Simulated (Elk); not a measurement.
A periodic structure is given below.

```yaml
crystal:
  lattice:
    - [3.90000, 0.00000, 0.00000]
    - [0.00000, 3.90000, 0.00000]
    - [0.00000, 0.00000, 3.90000]
  atoms:
    - { symbol: Tc, position: [0.00000, 0.00000, 0.00000] }
    - { symbol: Tc, position: [0.00000, 0.50000, 0.50000] }
    - { symbol: Tc, position: [0.50000, 0.00000, 0.50000] }
    - { symbol: Tc, position: [0.50000, 0.50000, 0.00000] }
```

Q: Before looking at a picture, describe the arrangement of atoms.

A: The element is technetium. Space group Fm-3m (No. 225), lattice face-centred cubic. Prototype: face-centred cubic (Cu type). The cell holds four atoms. Tc is coordinated by twelve Tc in a cuboctahedral arrangement at 2.76 Å. The bonds build a three-dimensional framework.

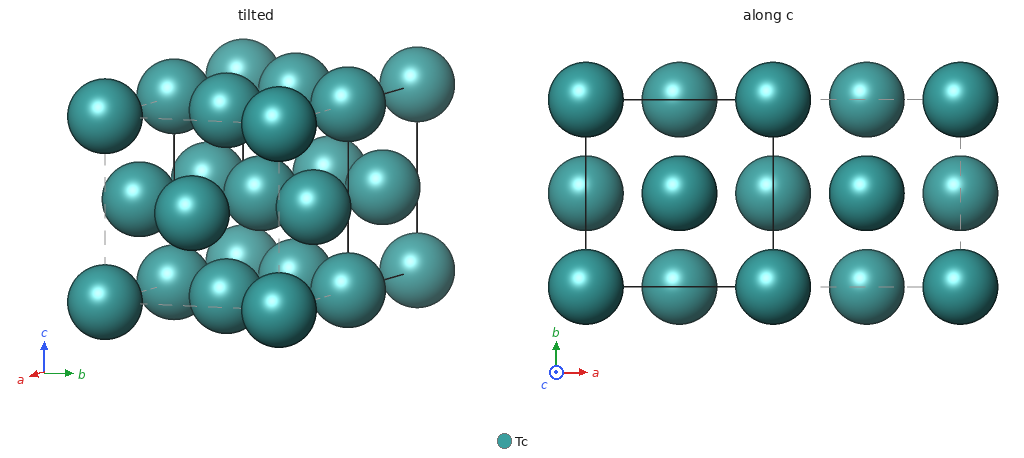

This spheres-only model is shown slightly off an axis and along the c axis. A block of 2×1×1 cells is shown, with one conventional unit cell in solid outline.

Starting structure: a structure as deposited in the Crystallography Open Database. Earlier steps of the study may have refined or changed the cell and positions. A calculation with Elk used it as input.

Time and hardware: the Elk run behind this took 19 s on one thread of Arm Neoverse N1. Launch command: `OMP_NUM_THREADS=1 elk`. The host was shared with other jobs.
